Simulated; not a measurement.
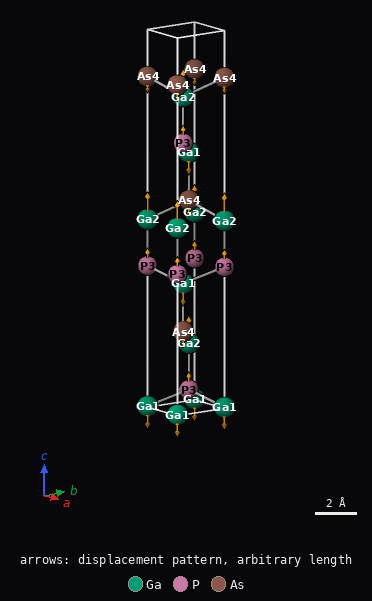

Phonons of crystalline Ga2AsP relaxed at 10 GPa, space group R3m (No. 160), at the zone centre. The optical levels lie at 54 (×2), 234, 289, 306 (×2), 391 (×2), 398 cm⁻¹. One mode is drawn. The orange arrows are the displacements of the atoms (eigenvector over the root of the mass), of arbitrary overall length and sign. A ball-and-stick model of the conventional cell (3 times the calculation's cell), seen slightly off an axis. Lengths and directions refer to the drawn axes.

Computed with DFT PBEsol, scalar-relativistic, plane waves, PAW. Set-up: plane-wave cutoff 420 eV; k-point mesh 12 × 12 × 12; occupations fixed; target pressure 10 GPa; no spin polarisation.

Frequencies are those without the non-analytic (LO–TO) term.

**Which of these frequencies is the drawn mode's?**

The level at 234 cm⁻¹. This is the A₁ mode, optical level 2 of 6, counted from below, infrared- and Raman-active by symmetry. All motion is along c; the kinetic energy is shared as Ga 83 %, As 11 %, P 6 %.

Timing: a run of the PBEsol phonon calculation behind this needed 17 min of wall time on 2 threads of Arm Neoverse V2, with a peak memory of 4.4 GiB. The command was `dft run input.yaml --threads 2 --pin off --max-ram 6144MiB --backend cpu --events-out ev --progress --plain --runs-dir out`. The host was shared, and the program was a development build.
